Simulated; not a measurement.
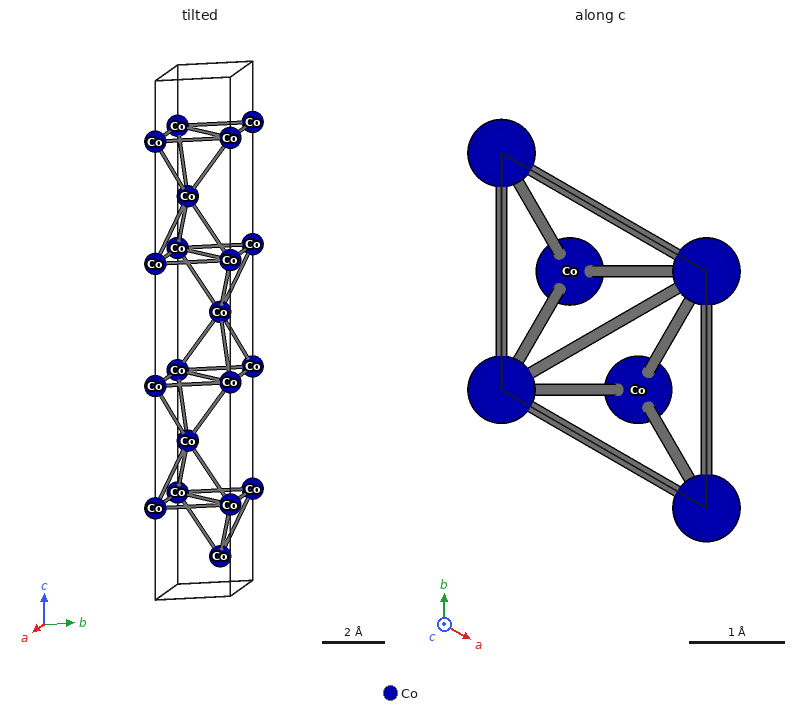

Ball-and-stick representation of a periodic structure, projected slightly off an axis and along the c axis. The frame is the conventional unit cell; atoms at its boundary are shown with their periodic copies. Cell: a = 2.49 Å, b = 2.49 Å, c = 17.19 Å, α = 90.00°, β = 90.00°, γ = 120.00°.

The structure was taken from a structure listed in the Materials Project. The crystal was then opened or pressed together across a cut. The program was used for an electronic-structure calculation on it.

Summary of the structure:

The element is cobalt. The symmetry is that of P3m1 (No. 156), on a primitive hexagonal lattice. The cell holds eight atoms. By contacts within bonding range, the coordination numbers are Co 9 to 12 (mean 11.2). The contacts within bonding distance build Co layers parallel to (001).

Electronic-structure method: DFT PBE, scalar-relativistic, plane waves, PAW. Parameters: an energy cutoff of 420 eV, k-points about 0.14 Å⁻¹ apart, Gaussian smearing of 0.15 eV, collinear spins.

Which atoms carry magnetic moments in this run, and how do they order?

The state reached is ferromagnetic. Sizes: Co 1.7 to 1.8 μB; net moment 13.4 μB in the run's cell of 8 atoms.

What does the calculation say: metal or gapped?

No gap: in this calculation bands cross the Fermi level.

Can this geometry be taken as optimised?

No. The largest force is 0.53 eV/Å, on Co. The pressure is -3.3 GPa, so the cell would contract. The stress isn't hydrostatic: its largest component is 6.1 GPa in size.

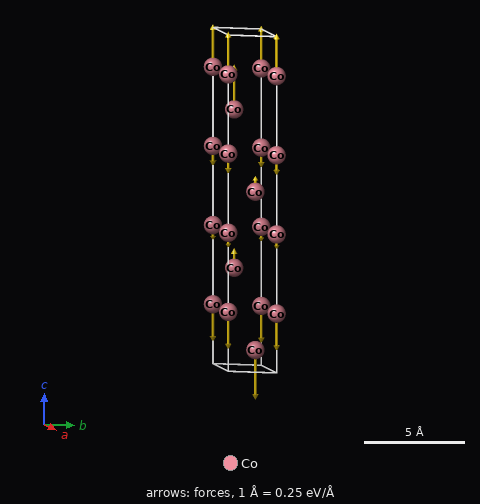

The forces as arrows. The run's cell of 8 atoms is drawn, so axes and origin can differ from the first picture.

The PBE single point behind this (8 atoms in its input) took 3.7 min (wall time) on 2 threads of Intel Xeon Platinum 8259CL (Skylake/Cascade Lake), with a peak memory of 1.8 GiB. The command was `dft run input.yaml --threads 2 --pin off --max-ram 5120MiB --backend cpu --events-out ev --progress --plain --runs-dir out`. The host was shared, so the time is rough. The program was a development build.
